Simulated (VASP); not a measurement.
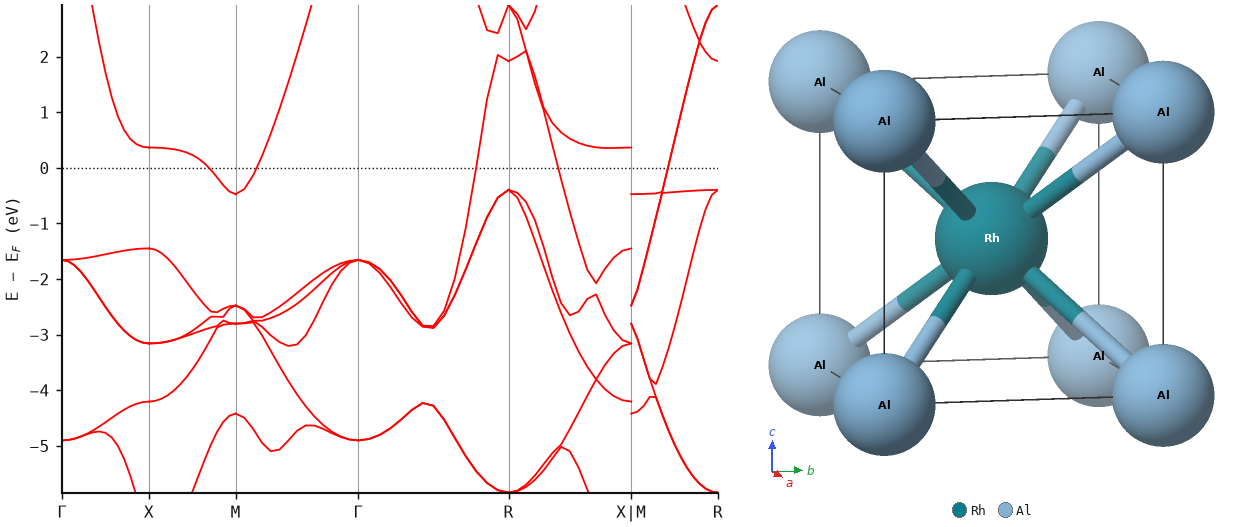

Band structure, beside the structure. Energies are counted from the Fermi level.

System: CsCl-type RhAl, space group Pm-3m (No. 221), 2 atoms in the cell.

```cif
data_structure
_symmetry_space_group_name_H-M 'P 1'
_symmetry_Int_Tables_number 1
_cell_length_a 2.9773
_cell_length_b 2.9773
_cell_length_c 2.9773
_cell_angle_alpha 90.000
_cell_angle_beta 90.000
_cell_angle_gamma 90.000
_cell_volume 26.39
loop_
_atom_site_label
_atom_site_type_symbol
_atom_site_fract_x
_atom_site_fract_y
_atom_site_fract_z
_atom_site_occupancy
Rh1 Rh 0.50000 0.50000 0.50000 1
Al1 Al 0.00000 0.00000 0.00000 1
```

Computed with VASP 6.6.1: RPBE, VASP PAW PBE potentials, release 64 (Rh_pv, Al), no spin polarisation, no spin-orbit coupling, 9×9×9 k mesh, 520 eV cutoff, Fermi-Dirac smearing of 0.05 eV.

> Is there a gap at the Fermi level?

A metal: 2 bands cross the Fermi level along this path.

> On which lines of the path do bands cross the Fermi level?

Bands cross the Fermi level on X–M, M–Γ, Γ–R, R–X and M–R, and not on Γ–X.

> Which levels at R lie nearest to the Fermi level?

At R the nearest levels lie 0.40 eV below and 1.92 eV above the Fermi level.

The PAW data sets were made with another functional. The cell is at 9 GPa in this functional. The cell comes from a database of computed structures, and whether it is the stable form of this composition wasn't checked.

Run time: the RPBE band structure behind this (2 atoms in its input) took 16 s of wall time on one MPI rank of AMD EPYC 9R45 (Zen 5). Launch command: `mpirun -np 1 vasp_std > vasp.out`. The host was shared with other jobs.
